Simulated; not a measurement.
System: RbCl, space group Pm-3m (No. 221).

The given structure:
```yaml
crystal:
  lattice:
    - [3.74200, 0.00000, 0.00000]
    - [0.00000, 3.74200, 0.00000]
    - [0.00000, 0.00000, 3.74200]
  atoms:
    - { symbol: Rb, position: [0.00000, 0.00000, 0.00000] }
    - { symbol: Cl, position: [0.50000, 0.50000, 0.50000] }
```

Input of one of the runs behind the figure:
```
crystal:
  lattice:
    - [3.742, 0.0, 0.0]
    - [0.0, 3.742, 0.0]
    - [0.0, 0.0, 3.742]
  atoms:
    - { symbol: Rb, position: [0.0, 0.0, 0.0] }
    - { symbol: Cl, position: [0.5, 0.5, 0.5] }
kpoints:
  mp_grid: { grid: [7, 7, 7] }
  band_path:
    path:
      - [0.0, 0.0, 0.0]
      - [0.0, 0.5, 0.0]
      - [0.5, 0.5, 0.0]
      - [0.0, 0.0, 0.0]
      - [0.5, 0.5, 0.5]
      - [0.0, 0.5, 0.0]
      - [0.5, 0.5, 0.5]
      - [0.5, 0.5, 0.0]
    npoints: 14
scf:
  occupations: { method: fermi_dirac, width: 0.02 }
hamiltonian:
  xc: lda
  pseudopotentials: { kind: all_electron, lapw: { basis_error: 0.00025 } }
output:
  forces: true
  stress: true
  eigenvalues: true
  populations: true
  dos: { projected: true, de: 0.2, e_range: [-14, 8] }
```

Launched with:
```bash
dft run input.yaml --threads 1 --pin off --max-ram 3072MiB --backend cpu --events-out ev --progress --plain --runs-dir out
```

Method: periodic Kohn-Sham DFT of a crystal at fixed atoms, scaled to the stated factor times the given cell; pressure positive in compression, energy less spherical unpolarised free atoms. Level: LDA.

```csv
setting,value
method,all-electron LAPW
relativity,scalar
k mesh,7×7×7
occupations,Fermi–Dirac
smearing width,0.02 eV
basis error target,0.25 (meV/atom)
nucleus,Gaussian
```

V(given) is 26.20 Å³/atom.

Describe the result: the energy less free atoms against V/V(given). The V/V(given) takes the values 0.94, 0.98, 1.00, 1.01, 1.04.

The energy less free atoms falls from −3.6065 eV/atom at V/V(given) 0.94 to −3.6297 eV/atom at 1.04. The volume at zero pressure from a fit of the pressures is 27.1 Å³/atom. The bulk modulus from that fit is 26.5 GPa.

| V/V(given) | energy less free atoms (eV/atom) |
| --- | --- |
| 0.94 | −3.6065 |
| 0.98 | −3.6226 |
| 1.00 | −3.6270 |
| 1.01 | −3.6284 |
| 1.04 | −3.6297 |

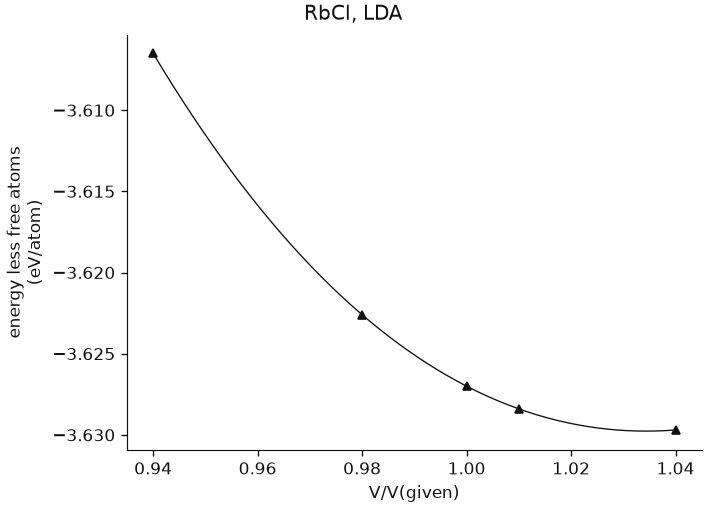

Cost: 5 timed runs behind this (inputs of 2 atoms) took 6.6 to 9.6 s of wall time each (median 6.7 s), on one thread of Intel Xeon Platinum 8375C (Ice Lake). The hosts were shared, so the times are rough. The program was a development build.
